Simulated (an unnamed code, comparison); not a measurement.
System: YF₃ (orthorhombic beta-YF3 type), space group Pnma (No. 62).

Computed with the unnamed code: density functional and related methods for the ideal system with static nuclei, beside a published experiment.

measurement temperature 293 K; method PBEsol; wave cutoff 420 eV; k mesh 4x4x6.

The measurement: X-ray diffraction; bulk crystal.

Predict the comparison of calculated and measured values of the lattice constant. The cases: a; b; c.

The mean deviation, computed less measured, is −0.026 Å and the mean absolute deviation 0.026 Å; every computed value is too low. The largest miss is that of a: 6.329 computed against 6.367 Å measured. The values, computed (measured): a 6.329 (6.367); b 6.840 (6.858); c 4.372 (4.393).

```json
{"value": "a", "computed lattice constant (Å)": "6.329", "measured": "6.367"}
{"value": "b", "computed lattice constant (Å)": "6.840", "measured": "6.858"}
{"value": "c", "computed lattice constant (Å)": "4.372", "measured": "4.393"}
```

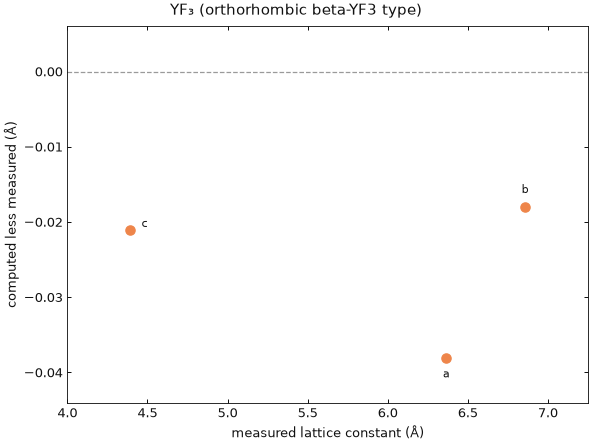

The deviations are plotted against the measured values.

Notes kept with the whole set of runs made for this paper; some concern runs or levels that aren't shown here:
- Plain PBE (with or without D3, U or spin-orbit coupling) is not among the levels shown.
- r2SCAN is not among the levels shown.

Cost: 4 of the runs behind this (unnamed code; inputs of 16 atoms) needed 9.9 s to 2.7 min of wall time each, on 4 threads of Intel Xeon at 2.5 GHz (Skylake/Cascade Lake). For example: PBEsol single point, 12 s; PBEsol cell relaxation, 2.2 min. The times give a sense of scale, and aren't a controlled comparison. The hosts were shared, and the unnamed code was a development build.
